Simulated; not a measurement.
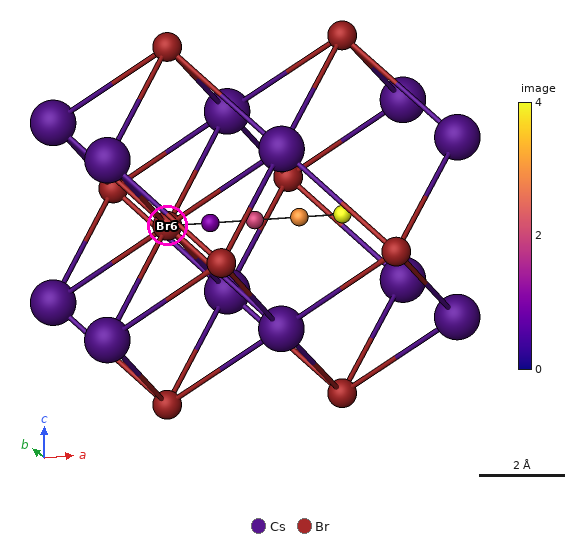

A nudged-elastic-band calculation for a defect cell of composition Cs8Br7 with a Br vacancy (15 atoms in the cell). Images are numbered from 0 (start) to 4 (end). The start is drawn whole; smaller spheres mark the moving atoms (Br) in the later images, joined by lines and coloured by the number of the image. Style: ball-and-stick. Shown: the atoms within 6.4 Å of the middle of the path, slightly off an axis. The moving atom is ringed, with any periodic copies. Bonds to atoms that aren't drawn are left out.

Level of theory: DFT, PAW plane waves, PBE. Run with plane-wave cutoff 420 eV; k-point mesh 2 × 2 × 2; Fermi-Dirac smearing 0.05 eV; 3 movable images; climbing image; force threshold 0.05 eV/Å; iteration limit 40.

Q: What moves, how far, and at what cost in energy?

A: It is a vacancy jump: a nearby atom moves into the empty site and leaves its own site empty. A Br atom travels furthest, 4.33 Å from end to end, along +a, on a straight line. At the highest image its nearest neighbour (Cs) is 3.29 Å away, against 3.76 Å at the start, and the surrounding atoms stand up to 0.22 Å off the mean of their end positions. The two ends have the same energy, and the highest point, image 2, lies 0.63 eV above the start. The band converged in 3 iterations. The largest component of the band force went from 0.76 to 0.044 eV/Å. The climbing image converged on the top of the path. Its curvatures weren't checked.

Limits of the set-up: the cell has an odd number of electrons but was run without spin polarisation.

Cost: 110 s on 4 threads of Arm Neoverse V2, with other jobs on the host, peak memory 2.2 GiB.
